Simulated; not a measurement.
The coordinates of a crystal:

```xyz
4
Lattice="3.5236 0.0000 0.0000 0.0000 3.5236 0.0000 0.0000 0.0000 3.5236" Properties=species:S:1:pos:R:3 pbc="T T T"
Ru    0.0000    0.0000    0.0000
Ru    0.0000    1.7618    1.7618
Ru    1.7618    0.0000    1.7618
Ru    1.7618    1.7618    0.0000
```

### Work out the structure from the coordinates.

The element is ruthenium. Space group Fm-3m (No. 225), lattice face-centred cubic. The prototype is face-centred cubic (Cu type). The cell holds four atoms. Ru bonds to twelve Ru in a cuboctahedral arrangement at 2.49 Å. The bonds build a three-dimensional framework.

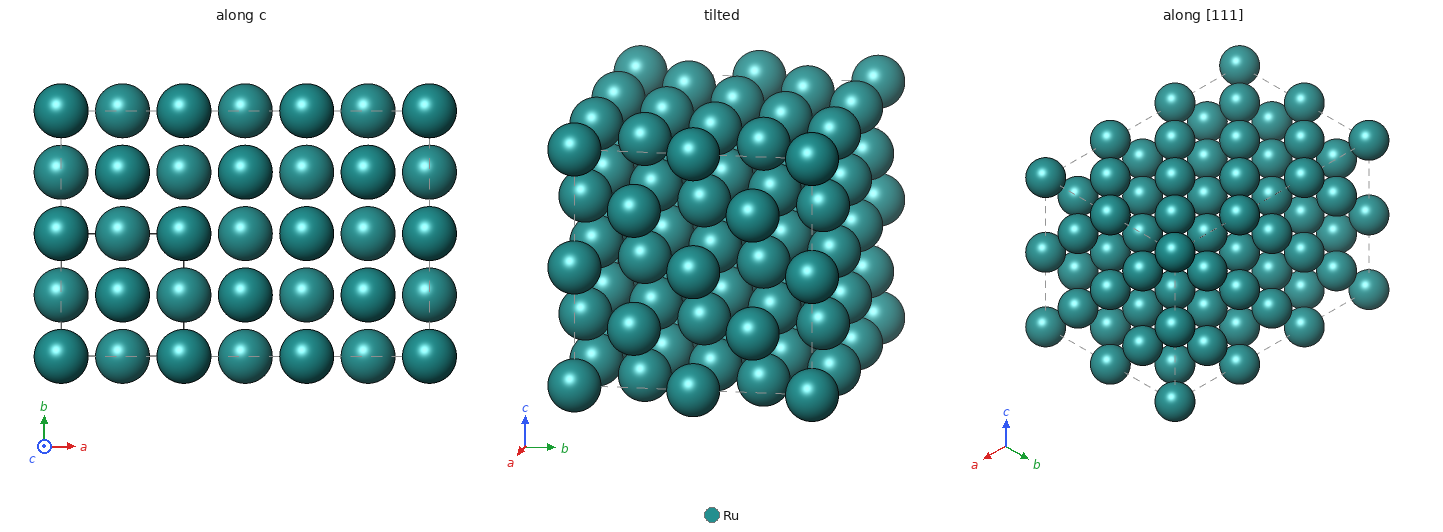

View along the c axis, slightly off an axis and along [111], drawn as a spheres-only model. Solid lines give the conventional unit cell, repeated here 3×2×2 times. Colours: ruthenium teal.

It goes back to a structure as deposited in the Crystallography Open Database. The cell was then strained or its atoms displaced on purpose. A calculation with the program used it as input.

At this level of theory the cell isn't at rest (compressed, at 118 GPa), so its distances can differ from those at equilibrium, the more so the softer the solid.

The r2SCAN single point behind this took 4.8 s of wall time on one thread (processor not recorded). Command: `dft run input.yaml --threads 1 --pin off --max-ram 1228MiB --backend cpu --events-out ev --progress --plain --runs-dir out`. The program was a development build.
